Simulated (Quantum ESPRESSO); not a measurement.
## Run report: SnSe, band-structure run (part 1 of 2)

SnSe (Pnma, 8 atoms in the cell), computed with Kohn-Sham DFT of a periodic cell, vdW-DF-C09, PseudoDojo 0.4.1 SR PBE standard, no spin polarisation (Quantum ESPRESSO 7.5).

The structure derives from an entry of the Crystallography Open Database.

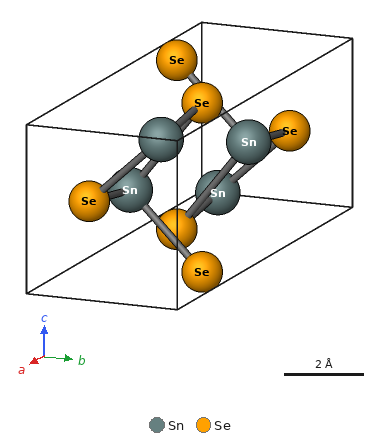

**Figure 1.** The structure as given in the input (ball-and-stick view of the cell of the calculation, seen slightly off an axis).

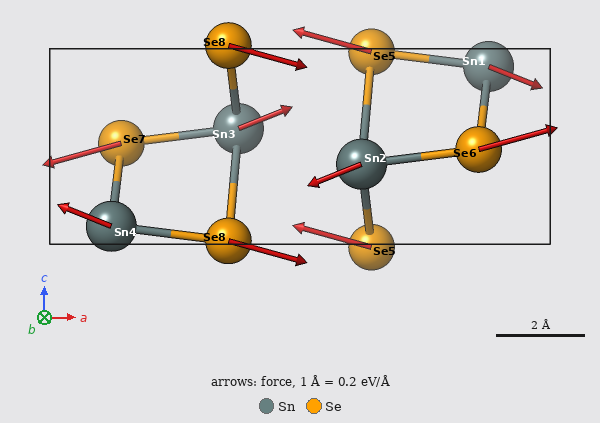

**Figure 2.** Forces on the atoms as red arrows (ball-and-stick view of the cell of the calculation, along the b axis; atoms are numbered from 1 in the order of the input). The largest act on all 4 Se atoms (0.38 eV/Å); all 4 Sn atoms (0.27 eV/Å). The geometry is not a stationary point of this energy.

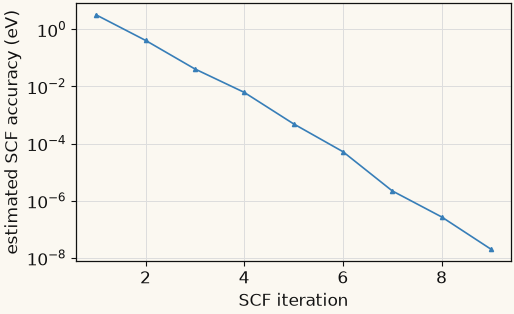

**Figure 3.** Convergence of the self-consistent field: estimated SCF accuracy against the iteration. The field takes 9 iterations in all.

The input that produced these results follows, with the program's output.

### Input
```
&CONTROL
  calculation = 'scf'
  prefix = 'pwscf'
  outdir = './tmp'
  pseudo_dir = './pseudo'
  tprnfor = .true.
  tstress = .true.
  disk_io = 'low'
/
&SYSTEM
  ibrav = 0
  nat = 8
  ntyp = 2
  ecutwfc = 86
  nbnd = 76
  input_dft = 'vdw-df-c09'
  occupations = 'smearing'
  smearing = 'fd'
  degauss = 0.00367493
/
&ELECTRONS
  conv_thr = 1.6d-09
  electron_maxstep = 120
  mixing_beta = 0.5
/
ATOMIC_SPECIES
Sn   118.7100 Sn.upf
Se    78.9710 Se.upf
CELL_PARAMETERS bohr
  21.5806723432    0.0000000000    0.0000000000
   0.0000000000    7.9179524622    0.0000000000
   0.0000000000    0.0000000000    8.4281785158
ATOMIC_POSITIONS bohr
Sn    18.9262496450    5.9384643466    7.6612142709
Sn    13.4447588698    1.9794881155    3.4471250130
Sn     8.1359134734    5.9384643466    4.9810535029
Sn     2.6544226982    1.9794881155    0.7669642449
Se    13.8763723167    5.9384643466    8.2933276596
Se    18.4946361981    1.9794881155    4.0792384017
Se     3.0860361451    5.9384643466    4.3489401142
Se     7.7043000265    1.9794881155    0.1348508563
K_POINTS automatic
2 3 3 0 0 0
```

### File pp_density.in
```
&INPUTPP
  prefix = 'pwscf'
  outdir = './tmp'
  filplot = 'density.dat'
  plot_num = 0
/
&PLOT
  nfile = 1
  filepp(1) = 'density.dat'
  iflag = 3
  output_format = 6
  fileout = 'density.cube'
/
```

### File pp_potential.in
```
&INPUTPP
  prefix = 'pwscf'
  outdir = './tmp'
  filplot = 'potential.dat'
  plot_num = 11
/
&PLOT
  nfile = 1
  filepp(1) = 'potential.dat'
  iflag = 3
  output_format = 6
  fileout = 'potential.cube'
/
```

### File pp_elf.in
```
&INPUTPP
  prefix = 'pwscf'
  outdir = './tmp'
  filplot = 'elf.dat'
  plot_num = 8
/
&PLOT
  nfile = 1
  filepp(1) = 'elf.dat'
  iflag = 3
  output_format = 6
  fileout = 'elf.cube'
/
```

### File bands.in
```
&CONTROL
  calculation = 'bands'
  prefix = 'pwscf'
  outdir = './tmp'
  pseudo_dir = './pseudo'
  disk_io = 'low'
  verbosity = 'high'
/
&SYSTEM
  ibrav = 0
  nat = 8
  ntyp = 2
  ecutwfc = 86
  nbnd = 76
  input_dft = 'vdw-df-c09'
  occupations = 'smearing'
  smearing = 'fd'
  degauss = 0.00367493
/
&ELECTRONS
  conv_thr = 1d-08
  electron_maxstep = 120
  mixing_beta = 0.5
  diago_full_acc = .true.
/
ATOMIC_SPECIES
Sn   118.7100 Sn.upf
Se    78.9710 Se.upf
CELL_PARAMETERS bohr
  21.5806723432    0.0000000000    0.0000000000
   0.0000000000    7.9179524622    0.0000000000
   0.0000000000    0.0000000000    8.4281785158
ATOMIC_POSITIONS bohr
Sn    18.9262496450    5.9384643466    7.6612142709
Sn    13.4447588698    1.9794881155    3.4471250130
Sn     8.1359134734    5.9384643466    4.9810535029
Sn     2.6544226982    1.9794881155    0.7669642449
Se    13.8763723167    5.9384643466    8.2933276596
Se    18.4946361981    1.9794881155    4.0792384017
Se     3.0860361451    5.9384643466    4.3489401142
Se     7.7043000265    1.9794881155    0.1348508563
K_POINTS crystal
60
 0.0000000000  0.0000000000  0.0000000000 1
 0.0000000000  0.0833333333  0.0000000000 1
 0.0000000000  0.1666666667  0.0000000000 1
 0.0000000000  0.2500000000  0.0000000000 1
 0.0000000000  0.3333333333  0.0000000000 1
 0.0000000000  0.4166666667  0.0000000000 1
 0.0000000000  0.5000000000  0.0000000000 1
 0.0000000000  0.5000000000  0.1000000000 1
 0.0000000000  0.5000000000  0.2000000000 1
 0.0000000000  0.5000000000  0.3000000000 1
 0.0000000000  0.5000000000  0.4000000000 1
 0.0000000000  0.5000000000  0.5000000000 1
 0.0000000000  0.4166666667  0.5000000000 1
 0.0000000000  0.3333333333  0.5000000000 1
 0.0000000000  0.2500000000  0.5000000000 1
 0.0000000000  0.1666666667  0.5000000000 1
 0.0000000000  0.0833333333  0.5000000000 1
 0.0000000000  0.0000000000  0.5000000000 1
 0.0000000000  0.0000000000  0.4000000000 1
 0.0000000000  0.0000000000  0.3000000000 1
 0.0000000000  0.0000000000  0.2000000000 1
 0.0000000000  0.0000000000  0.1000000000 1
 0.0000000000  0.0000000000  0.0000000000 1
 0.2500000000  0.0000000000  0.0000000000 1
 0.5000000000  0.0000000000  0.0000000000 1
 0.5000000000  0.0833333333  0.0000000000 1
 0.5000000000  0.1666666667  0.0000000000 1
 0.5000000000  0.2500000000  0.0000000000 1
 0.5000000000  0.3333333333  0.0000000000 1
 0.5000000000  0.4166666667  0.0000000000 1
 0.5000000000  0.5000000000  0.0000000000 1
 0.5000000000  0.5000000000  0.0833333333 1
 0.5000000000  0.5000000000  0.1666666667 1
 0.5000000000  0.5000000000  0.2500000000 1
 0.5000000000  0.5000000000  0.3333333333 1
 0.5000000000  0.5000000000  0.4166666667 1
 0.5000000000  0.5000000000  0.5000000000 1
 0.5000000000  0.4285714286  0.5000000000 1
 0.5000000000  0.3571428571  0.5000000000 1
 0.5000000000  0.2857142857  0.5000000000 1
 0.5000000000  0.2142857143  0.5000000000 1
 0.5000000000  0.1428571429  0.5000000000 1
 0.5000000000  0.0714285714  0.5000000000 1
 0.5000000000  0.0000000000  0.5000000000 1
 0.5000000000  0.0000000000  0.4285714286 1
 0.5000000000  0.0000000000  0.3571428571 1
 0.5000000000  0.0000000000  0.2857142857 1
 0.5000000000  0.0000000000  0.2142857143 1
 0.5000000000  0.0000000000  0.1428571429 1
 0.5000000000  0.0000000000  0.0714285714 1
 0.5000000000  0.0000000000  0.0000000000 1
 0.0000000000  0.0000000000  0.5000000000 1
 0.2500000000  0.0000000000  0.5000000000 1
 0.5000000000  0.0000000000  0.5000000000 1
 0.5000000000  0.5000000000  0.0000000000 1
 0.2500000000  0.5000000000  0.0000000000 1
 0.0000000000  0.5000000000  0.0000000000 1
 0.0000000000  0.5000000000  0.5000000000 1
 0.2500000000  0.5000000000  0.5000000000 1
 0.5000000000  0.5000000000  0.5000000000 1
```

Run as:
```bash
OMP_NUM_THREADS=1 pw.x -in pw.in > pw.out
OMP_NUM_THREADS=1 pp.x -in pp_density.in > pp_density.out
OMP_NUM_THREADS=1 pp.x -in pp_potential.in > pp_potential.out
OMP_NUM_THREADS=1 pp.x -in pp_elf.in > pp_elf.out
OMP_NUM_THREADS=1 pw.x -in bands.in > bands.out
```

### Log
```
This program is part of the open-source Quantum ESPRESSO suite
     for quantum simulation of materials; please cite
         "P. Giannozzi et al., J. Phys.:Condens. Matter 21 395502 (2009);
         "P. Giannozzi et al., J. Phys.:Condens. Matter 29 465901 (2017);
         "P. Giannozzi et al., J. Chem. Phys. 152 154105 (2020);
          URL
     in publications or presentations arising from this work. More details at

     IMPORTANT: XC functional enforced from input :
     Exchange-correlation= VDW-DF-C09
                           (   1   4  16   0   1   0   0)
     Any further DFT definition will be discarded
     Please, verify this is what you really want

     Message from routine setup:
     using ibrav=0 with symmetry is DISCOURAGED, use correct ibrav instead

     G-vector sticks info
     --------------------
     sticks:   dense  smooth     PW     G-vecs:    dense   smooth      PW
     Sum        4677    4677   1279               155109   155109   21959

     Using Slab Decomposition

     bravais-lattice index     =            0
     lattice parameter (alat)  =      21.5807  a.u.
     unit-cell volume          =    1440.1628 (a.u.)^3
     number of atoms/cell      =            8
     number of atomic types    =            2
     number of electrons       =       120.00
     number of Kohn-Sham states=           76
     kinetic-energy cutoff     =      86.0000  Ry
     charge density cutoff     =     344.0000  Ry
     scf convergence threshold =      1.6E-09
     mixing beta               =       0.5000
     number of iterations used =            8  plain     mixing
     Exchange-correlation= VDW-DF-C09
                           (   1   4  16   0   1   0   0)

     celldm(1)=  21.580672  celldm(2)=   0.000000  celldm(3)=   0.000000
     celldm(4)=   0.000000  celldm(5)=   0.000000  celldm(6)=   0.000000

     crystal axes: (cart. coord. in units of alat)
               a(1) = (   1.000000   0.000000   0.000000 )
               a(2) = (   0.000000   0.366900   0.000000 )
               a(3) = (   0.000000   0.000000   0.390543 )

     reciprocal axes: (cart. coord. in units 2 pi/alat)
               b(1) = (  1.000000  0.000000  0.000000 )
               b(2) = (  0.000000  2.725537  0.000000 )
               b(3) = (  0.000000  0.000000  2.560538 )

     PseudoPot. # 1 for Sn read from file:
     Sn.upf
     Pseudo is Norm-conserving + core correction, Zval = 14.0
     Generated using ONCVPSP code by D. R. Hamann
     Using radial grid of 1628 points,  6 beta functions with:
                l(1) =   0
                l(2) =   0
                l(3) =   1
                l(4) =   1
                l(5) =   2
                l(6) =   2

     PseudoPot. # 2 for Se read from file:
     Se.upf
     Pseudo is Norm-conserving + core correction, Zval = 16.0
     Generated using ONCVPSP code by D. R. Hamann
     Using radial grid of 1214 points,  6 beta functions with:
                l(1) =   0
                l(2) =   0
                l(3) =   1
                l(4) =   1
                l(5) =   2
                l(6) =   2

     atomic species   valence    mass     pseudopotential
     Sn               14.00   118.71000     Sn( 1.00)
     Se               16.00    78.97100     Se( 1.00)

      8 Sym. Ops., with inversion, found ( 6 have fractional translation)

   Cartesian axes

     site n.     atom                  positions (alat units)
         1        Sn     tau(   1) = (   0.8770000   0.2751751   0.3550035  )
         2        Sn     tau(   2) = (   0.6230000   0.0917250   0.1597320  )
         3        Sn     tau(   3) = (   0.3770000   0.2751751   0.2308109  )
         4        Sn     tau(   4) = (   0.1230000   0.0917250   0.0355394  )
         5        Se     tau(   5) = (   0.6430000   0.2751751   0.3842942  )
         6        Se     tau(   6) = (   0.8570000   0.0917250   0.1890228  )
         7        Se     tau(   7) = (   0.1430000   0.2751751   0.2015201  )
         8        Se     tau(   8) = (   0.3570000   0.0917250   0.0062487  )

     number of k points=     8  Fermi-Dirac smearing, width (Ry)=  0.0037
                       cart. coord. in units 2pi/alat
        k(    1) = (   0.0000000   0.0000000   0.0000000), wk =   0.1111111
        k(    2) = (   0.0000000   0.0000000   0.8535127), wk =   0.2222222
        k(    3) = (   0.0000000   0.9085123   0.0000000), wk =   0.2222222
        k(    4) = (   0.0000000   0.9085123   0.8535127), wk =   0.4444444
        k(    5) = (  -0.5000000   0.0000000   0.0000000), wk =   0.1111111
        k(    6) = (  -0.5000000   0.0000000   0.8535127), wk =   0.2222222
        k(    7) = (  -0.5000000   0.9085123   0.0000000), wk =   0.2222222
        k(    8) = (  -0.5000000   0.9085123   0.8535127), wk =   0.4444444

     Dense  grid:   155109 G-vectors     FFT dimensions: ( 128,  48,  50)

     Initial potential from superposition of free atoms

     starting charge     119.9935, renormalised to     120.0000

     %%%%%%%%%%%%%%%%%%%%%%%%%%%%%%%%%%%%%%%%%%%%%%%%%%%%%%%%%%%%%%%%%%%%%%%%
     %                                                                      %
     % You are using vdW-DF, which was implemented by the Thonhauser group. %
     % Please cite the following two papers that made this development      %
     % possible and the two reviews that describe the various versions:     %
     %                                                                      %
     %   T. Thonhauser et al., PRL 115, 136402 (2015).                      %
     %   T. Thonhauser et al., PRB 76, 125112 (2007).                       %
     %   K. Berland et al., Rep. Prog. Phys. 78, 066501 (2015).             %
     %   D.C. Langreth et al., J. Phys.: Condens. Matter 21, 084203 (2009). %
     %                                                                      %
     % If you are calculating stress with vdW-DF, please also cite:         %
     %                                                                      %
     %   R. Sabatini et al., J. Phys.: Condens. Matter 24, 424209 (2012).   %
     %                                                                      %
     %%%%%%%%%%%%%%%%%%%%%%%%%%%%%%%%%%%%%%%%%%%%%%%%%%%%%%%%%%%%%%%%%%%%%%%%

     %%%%%%%%%%%%%%%%%%%%%%%%%%%%%%%%%%%%%%%%%%%%%%%%%%%%%%%%%%%%%%%%%%%%%%%%
     %                                                                      %
     %  vdW-DF NEWS:                                                        %
     %                                                                      %
     %  * vdW-DF3 is now available. DOI: 10.1021/acs.jctc.0c00471           %
     %    use with input_dft = 'vdW-DF3-opt1' or 'vdW-DF3-opt2'             %
     %                                                                      %
     %  * Unscreened and range-separated hybrid vdW-DF-cx functionals       %
     %    DOI: 10.1063/1.4986522 and 10.1088/1361-648X/ac2ad2               %
     %    use with input_dft = 'vdW-DF-cx0'    and 'vdW-DF-ahcx'            %
     %  * Unscreened and range-separated hybrid vdW-DF2-b86r functionals    %
     %    DOI: 10.1063/1.4986522 and DOI: 10.1103/PhysRevX.12.041003        %
     %    use with input_dft = 'vdW-DF2-br0' and 'vdW-DF2-ahbr'             %
     %                                                                      %
     %%%%%%%%%%%%%%%%%%%%%%%%%%%%%%%%%%%%%%%%%%%%%%%%%%%%%%%%%%%%%%%%%%%%%%%%

     Starting wfcs are   72 randomized atomic wfcs +    4 random wfcs

     Self-consistent Calculation

     iteration #  1     ecut=    86.00 Ry     beta= 0.50
     Davidson diagonalization with overlap
     ethr =  1.00E-02,  avg # of iterations =  6.2

     Threshold (ethr) on eigenvalues was too large:
     Diagonalizing with lowered threshold

     Davidson diagonalization with overlap
     ethr =  2.00E-04,  avg # of iterations =  6.0

     total energy              =   -1597.67296554 Ry
     estimated scf accuracy    <       0.23656203 Ry

     iteration #  2     ecut=    86.00 Ry     beta= 0.50
     Davidson diagonalization with overlap
     ethr =  1.97E-04,  avg # of iterations =  2.0

     total energy              =   -1597.72714907 Ry
     estimated scf accuracy    <       0.03024532 Ry

     iteration #  3     ecut=    86.00 Ry     beta= 0.50
     Davidson diagonalization with overlap
     ethr =  2.52E-05,  avg # of iterations =  4.1

     total energy              =   -1597.73284164 Ry
     estimated scf accuracy    <       0.00300959 Ry
```

Timing: the vdW-DF-C09 band structure behind this (8 atoms in its input) took 23 min of wall time on one thread of AMD EPYC 7B13 (Zen 3). The host was shared with other jobs.
